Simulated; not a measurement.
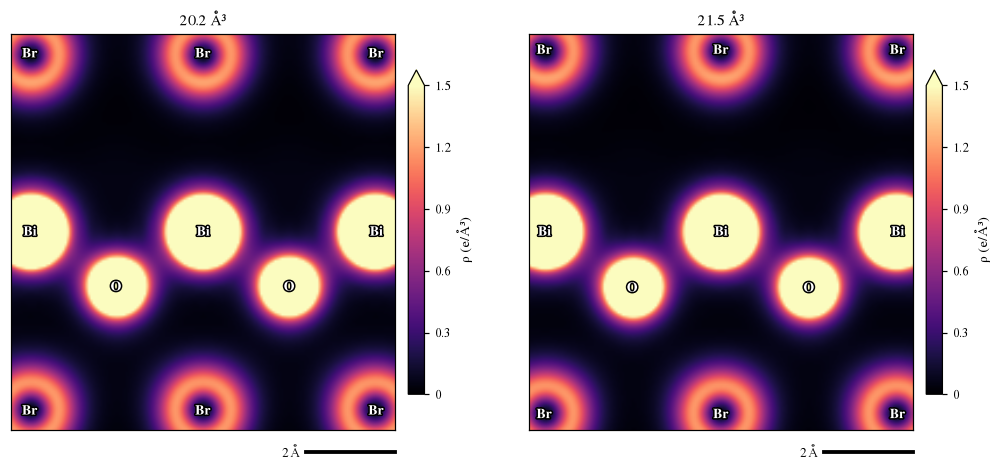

BiBrO. The valence charge density (pseudo) of cells scaled evenly to different volumes (given per atom above each panel), on the (010) plane of each (indices in the axes of the cell below), at one length scale and on one colour scale.

Computed with Kohn-Sham DFT of a periodic cell, PBE, built-in PAW.

The largest cell:

```xyz
6
Lattice="3.9675 0.0000 0.0000 0.0000 3.9675 0.0000 0.0000 0.0000 8.1833" Properties=species:S:1:pos:R:3 pbc="T T T"
Bi    1.9838    0.0000    6.9231
Bi    0.0000    1.9838    1.2602
Br    1.9838    0.0000    2.8396
Br    0.0000    1.9838    5.3437
O     1.9838    1.9838    0.0000
O     0.0000    0.0000    0.0000
```

| volume (Å³/atom) | Bi–O contact in the plane (Å) | ρ at its midpoint (e/Å³) | pressure (GPa) | gap on the mesh (eV) | 
| --- | --- | --- | --- | --- |
| 20.23 | 2.304 | 0.497 | 6.0 | 2.18 | 
| 20.64 | 2.320 | ? | ? | ? | 
| 21.47 | 2.350 | 0.455 | 0.5 | 2.16 | 

Estimate the missing row, and compare with the calculation.

Answer. Over the known rows ln ρ falls by 1.92 per Å of Bi–O distance (the line through the two), which gives 0.482 e/Å³ at 2.320 Å; the calculation gives 0.482 e/Å³. For the pressure, a straight line in volume between the neighbouring rows gives 4.2 GPa; the calculation gives 4.0. For the gap on the mesh, a straight line in volume between the neighbouring rows gives 2.17 eV; the calculation gives 2.18.

Timing: 3 timed runs behind this (PBE single point; inputs of 6 atoms) took 4.5 to 5.4 s of wall time each, on 2 threads of Arm Neoverse V2. Launch command: `dft run input.yaml --threads 2 --pin off --max-ram 5120MiB --backend cpu --events-out ev --progress --plain --runs-dir out`. The hosts were shared, and the program was a development build.
